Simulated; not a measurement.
**A point defect in SnO2: densities and their changes**

Supercell: a = 8.96 Å, b = 8.96 Å, c = 8.96 Å, α = 109.47°, β = 109.47°, γ = 109.47°.

Theory: DFT PBE, scalar-relativistic, plane waves, PAW.

Core electrons are frozen (PAW), so the maps are meaningful between the atoms, not at the nuclei.

## 1. The defect

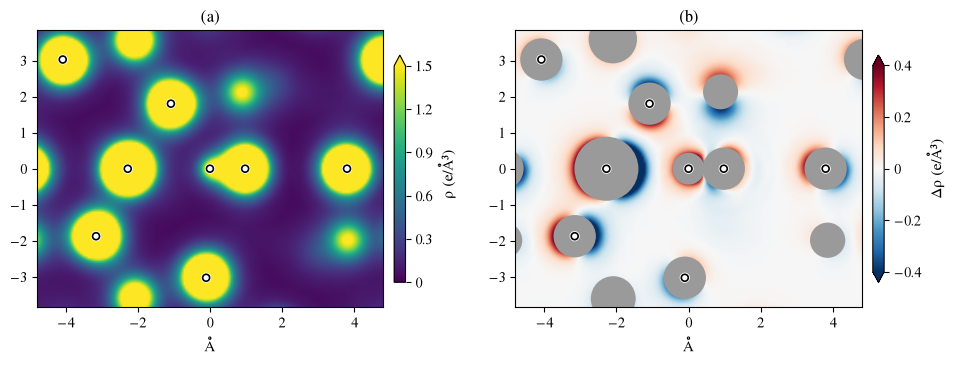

A point defect in SnO2, in a 48-site supercell (relaxed): (a) valence pseudo-density and (b) its difference from the perfect crystal, on a plane through the defect site (centre) and two of its neighbours; periodic copies of the defect may show near the edges. Circles mark nuclei; grey discs cover the cores in (b).

Host space group Pa-3; k mesh 2×2×2, Gaussian smearing of 0.05 eV; spin-polarised. The host cell comes from a database of computed structures, not from a measurement. Periodic copies of the defect are only 9.0 Å apart, so its states may overlap. The defect started at one place with small seeded moments; other sites and spin states weren't tried.

> Which defect is it: a tin vacancy, interstitial H or interstitial Li?

Interstitial H: the cell holds an extra atom off the host sites. Counted by group (filled d shells left out), the cell holds 1 valence electron more than the perfect one, and no moment. The electron count is odd, yet no moment remains: both spins share partly filled bands (by smearing, or filled at some k-points only), which isn't shown to be the ground state.

## 2. States near the Fermi level

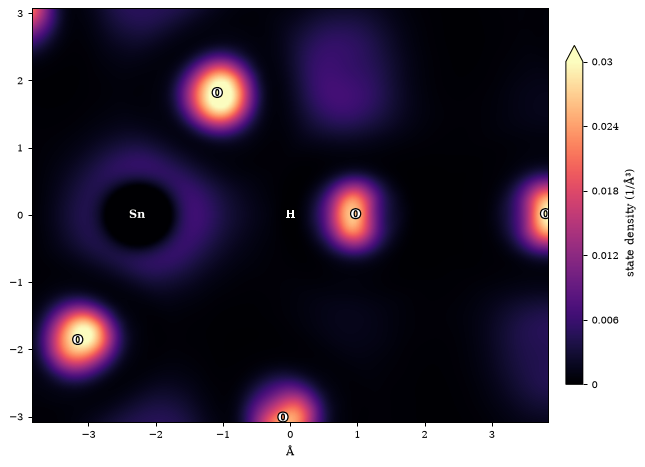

*Interstitial H in SnO2 (48-site supercell, relaxed). Density of the Kohn–Sham states between −0.25 and +0.25 eV from the Fermi level, scaled to one electron: a map on a plane through the defect site (centre) and two of its neighbours; periodic copies of the defect may show near the edges.*

> Describe this state.

The summed density of these states is spread over much of the cell: under 10 % lies on the two atoms within 1.2 Å of the site, out of 49. Shares are sums over atomic cells sized by the Bader volumes. Projected on a minimal set of atomic orbitals, a measure other than the cells, its character is Sn 5s (40 %), O 2p (35 %) and O 2s (15 %). The window holds 3.0 one-electron states a cell. The perfect supercell's gap on this k mesh is 0.6 eV (semilocal functionals narrow gaps, and a coarse mesh can miss the band edges). The defect cell has no gap at its Fermi level, and these states belong to a host band.

## 3. Changing the charge

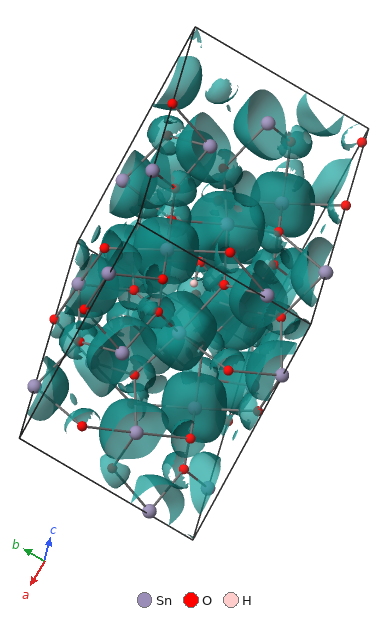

Interstitial H in SnO2 (48-site supercell, charge +1 at the neutral defect's positions). Change of density from the neutral defect, for each electron removed, positive where density is lost: teal surfaces at +0.003, none at −0.003 1/Å³, in the supercell (defect at the centre) seen at an oblique angle (the regions close to the nuclei are left out). Cores are masked to 0.9 Å (Sn), 0.6 Å (O) and 0.4 Å (H).

Host space group Pa-3; k mesh 2×2×2, Gaussian smearing of 0.05 eV; spin-polarised; the charge is compensated by a uniform background, with no correction for the cell's size. The H atom has relaxed 0.8 Å away from where it was put; distances are from its end position. The host cell comes from a database of computed structures, not from a measurement. Periodic copies of the defect are only 9.0 Å apart, so its states may overlap. The defect started at one place with small seeded moments; other sites and spin states weren't tried.

> Where does the charge come from or go?

The map is the change of the whole density, so it holds the host's screening as well as the carrier: under 10 % of it stands above the even share that like atoms far from the site hold, and under 10 % lies on the two atoms within 1.2 Å of the site, out of 49.
- Shares are sums over atomic cells sized by the Bader volumes.
- Neither charge state keeps a moment in this calculation; in the one with an odd electron count both spins share partly filled bands, which isn't shown to be the ground state.
- The neutral cell has no gap at its Fermi level: its highest electrons sit in a partly filled band, so moments needn't be whole; PBE's narrow gaps, its spreading of carriers and the small cell can add to this.

Run times: 2.8 min (neutral defect), 5.2 s (perfect supercell), 99 s (state densities) and 2.7 min (charged defect), on 4 threads of AMD EPYC 9R45 96-Core Processor (Zen 5) (shared host).
